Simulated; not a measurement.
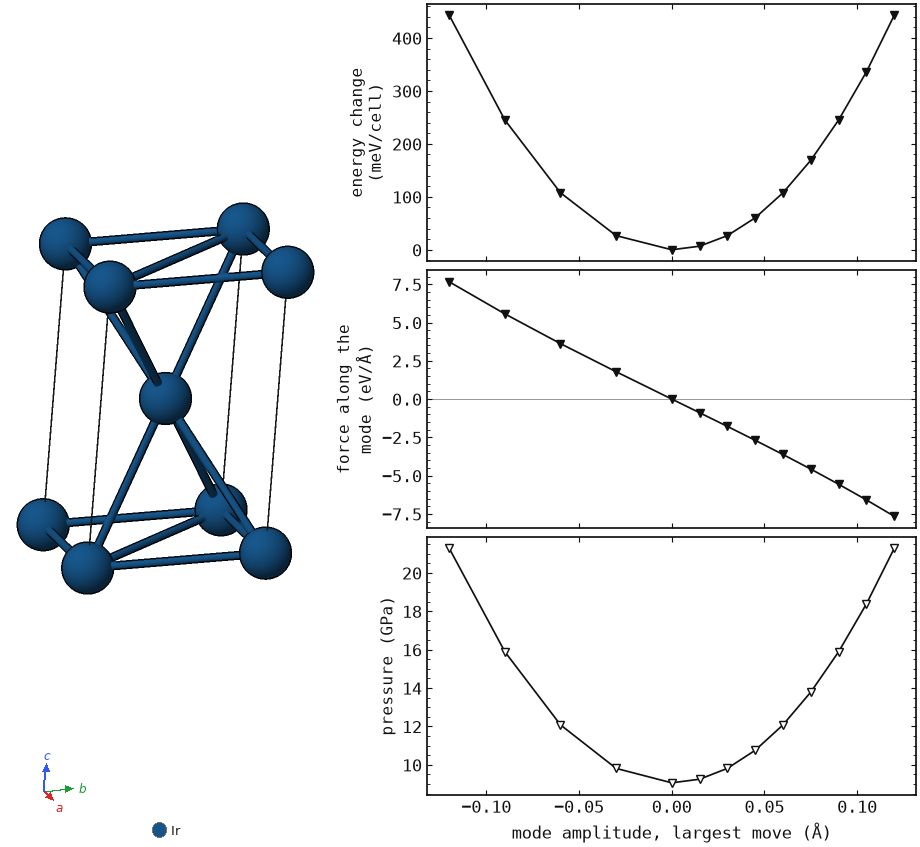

The picture above shows the energy change, force along the mode and pressure against mode amplitude for Ir, space group Fm-3m (No. 225). The cell is drawn beside the plot.

Structure:
```xyz
2
Lattice="0.0000 -1.9197 -1.9197 -1.9197 0.0000 -1.9197 1.9197 1.9197 -3.8394" Properties=species:S:1:pos:R:3 pbc="T T T"
Ir    0.0000    0.0000   -3.8394
Ir    0.0000    0.0000    0.0000
```

Displacement pattern for amplitude 1 (x, y, z for each atom, in the order of the cell):
```tsv
atom	x	y	z
Ir1	-0.58	-0.58	0.58
Ir2	0.58	0.58	-0.58
```

Method: a normal mode of the cell frozen into a crystal at growing amplitude, by plane-wave density functional theory with PAW datasets, free energies less that of the undisturbed cell, pressure positive in compression; scalar-relativistic. Level: PBE, no spin polarisation.

- wave cutoff: 420 eV
- k mesh: 24×24×20
- occupations: Gaussian
- smearing width: 0.15 eV
- k shift: (0, 0, 0) (mesh steps)
- start: as given

The points at mode amplitude −0.09, −0.03, 0.06 and 0.12 follow from computed ones by symmetry.

### Does the undistorted structure sit at the bottom of the curve?

Yes: the energy rises on both sides of the starting structure, which is therefore a minimum along this path.

### What does the force along the mode do across the range?

It falls from 7.7 eV/Å at mode amplitude −0.120 Å to −7.7 eV/Å at 0.120 Å, and changes sign near 0.000 Å.

### What does the pressure do across the range?

It goes from 21.3 GPa at mode amplitude −0.120 Å to 21.3 GPa at 0.120 Å, not monotonically, with a low of 9.1 GPa at 0.000 Å.

### What does the calculation give for the harmonic force constant k (E = k x²/2 near the start)?

59.2 eV/Å².

### What does the calculation give for the phonon wavenumber?

205 cm⁻¹.

Note: reference crystal is not relaxed.

Timing: 9 of the runs behind this (PBE single point; inputs of 2 atoms) took 38 to 60 s of wall time each (median 47 s), on 2 threads of Intel Xeon at 2.7 GHz. Launch command: `dft run input.yaml --threads 2 --pin off --max-ram 5120MiB --backend cpu --events-out ev --progress --plain --runs-dir out`. The hosts were shared, and the program was a development build.
